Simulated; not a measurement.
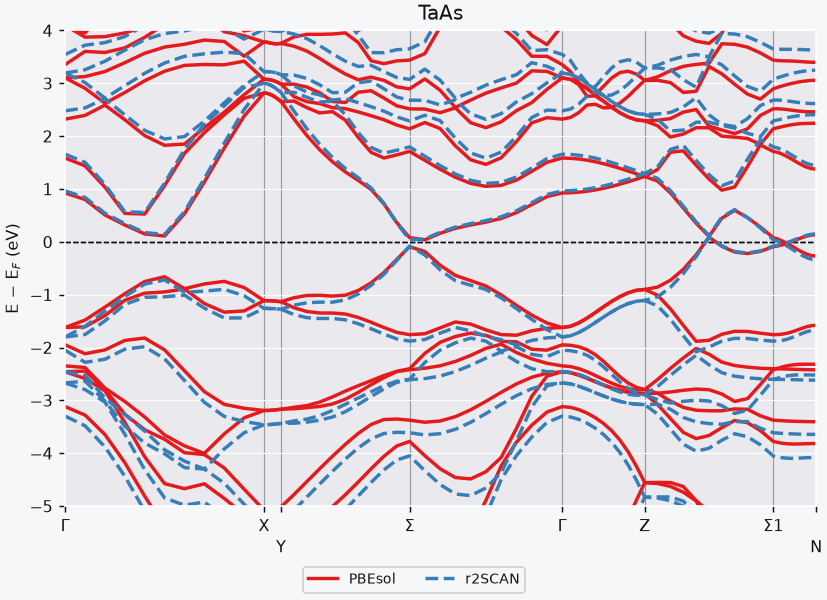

Band structures of TaAs, space group I4_1md (No. 109), 4 atoms in the primitive cell (a = 3.444 Å, c = 11.736 Å (tetragonal axes)), by two methods on the same cell. Each is counted from its own Fermi level.

### What changes from one method to the other?

Both give a metal. Levels within 1 eV of the Fermi level in either run differ by 0.05 eV on average and by 0.21 eV at most (at Z). Filled levels 1 to 5 eV under it lie 0.20 eV higher on average in PBEsol than in r2SCAN.

Settings. PBEsol: all-electron LAPW, no spin polarisation, no spin-orbit coupling, 11×11×11 k mesh, Fermi-Dirac smearing of 0.05 eV. r2SCAN: all-electron LAPW, no spin polarisation, no spin-orbit coupling, 11×11×11 k mesh, Fermi-Dirac smearing of 0.05 eV.

In reduced coordinates of the cell that was run, X is (−0.5, 0.5, 0), Y is (−0.5, 0.5, −0.043), Σ is (−0.272, 0.272, −0.272), Z is (0.5, 0.5, −0.5), Σ1 is (0.272, 0.728, −0.728) and N is (0, 0.5, −0.5). Bands are joined in order of energy. The cell is at −0 GPa in r2SCAN and −4 GPa in PBEsol. Spin-orbit coupling is left out, which matters for Ta and As. The cell is a database's computed one.

Wall time of the runs with 4 atoms in the input: r2SCAN band structure, 1.8 min on 2 threads of Intel Xeon 6975P-C (Granite Rapids); PBEsol band structure, 4 min on 2 threads of Arm Neoverse V2. The times give a sense of scale, and aren't a controlled comparison. The hosts were shared, and the program was a development build.
